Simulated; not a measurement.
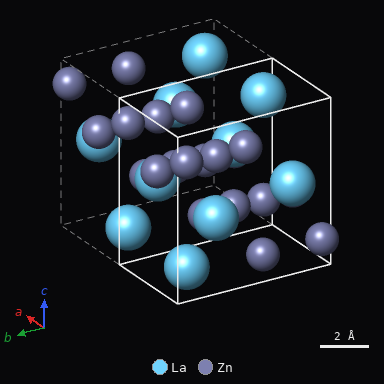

Spheres-only drawing of the structure, looking from a general direction. The picture spans 2×1×1 cells, one conventional unit cell being drawn with solid lines.

What can be read from this drawing?

- Chemical formula LaZn₂.
- Space group Imma (No. 74), lattice body-centred orthorhombic.
- In the cell are 4 La, 8 Zn, which makes 4 formula units.

It goes back to a structure as deposited in the Crystallography Open Database. Earlier steps of the study may have refined or changed the cell and positions. It was set up as input for a calculation with the program.

Cost: the run behind this (6 atoms in its input) lasted 1 s of wall time on 2 threads (processor not recorded). The program was a development build.
